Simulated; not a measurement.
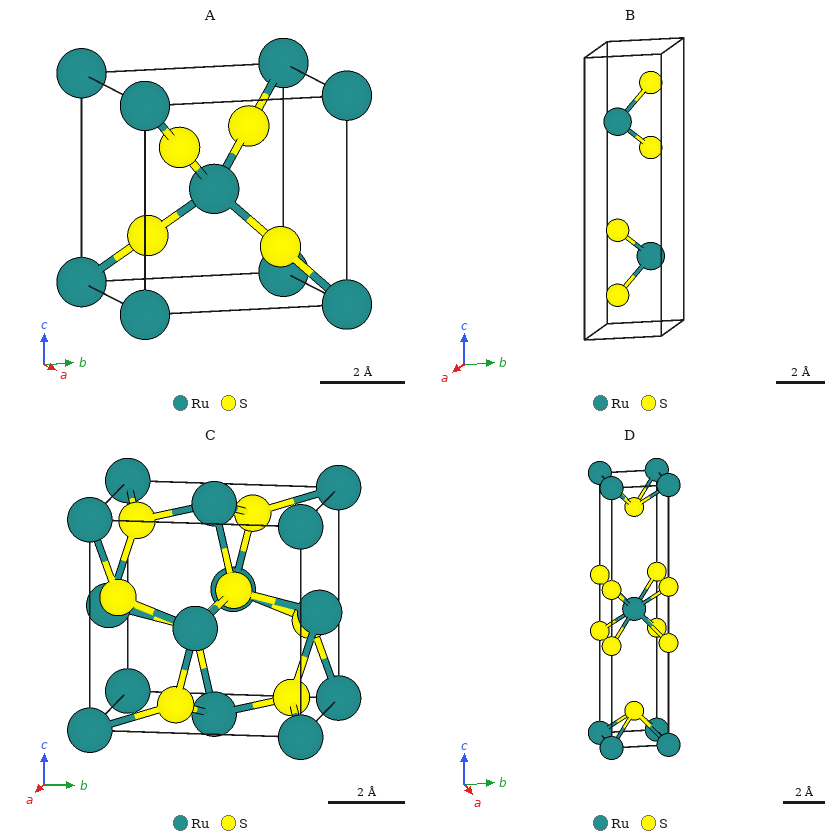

Four structures of RuS2, each relaxed to rest (conventional cells in solid outline, small ones repeated, each panel with its own scale). Method: DFT PBE, scalar-relativistic, plane waves, PAW, without spin polarisation.

> What are the structures shown?

A: cuprite (Cu₂O) type, Pn-3m; B: 2H molybdenite (MoS₂) type, P6_3/mmc; C: pyrite, Pa-3; D: 6 atoms a cell on a body-centred tetragonal lattice, I4/mmm.

> Rank them by energy, lowest first.

C, then B (+430 meV/atom), D (+632 meV/atom) and A (+699 meV/atom), energies at zero smearing.

> Collect the results in a table.

| panel | structure | E − E(lowest) (meV/atom) | volume (Å³/atom) | gap (eV) |
| --- | --- | --- | --- | --- |
| C | Pa-3 | 0 | 15.0 | 0.59 |
| B | P6_3/mmc | 430 | 19.5 | metal |
| D | I4/mmm | 632 | 18.8 | metal |
| A | Pn-3m | 699 | 21.4 | metal |

Some of these may be structure types tried for this composition rather than known phases, and the most stable form need not be among them. Gaps are taken on the k-mesh, the band path or extra points of each run.

Run times: 4 timed runs behind this (PBE cell relaxation; inputs of 3 to 12 atoms) took 12 s to 3.2 min of wall time each, on one thread of various AMD EPYC, Arm Neoverse and Intel Xeon processors. The hosts were shared, so the times are rough. The program was a development build.
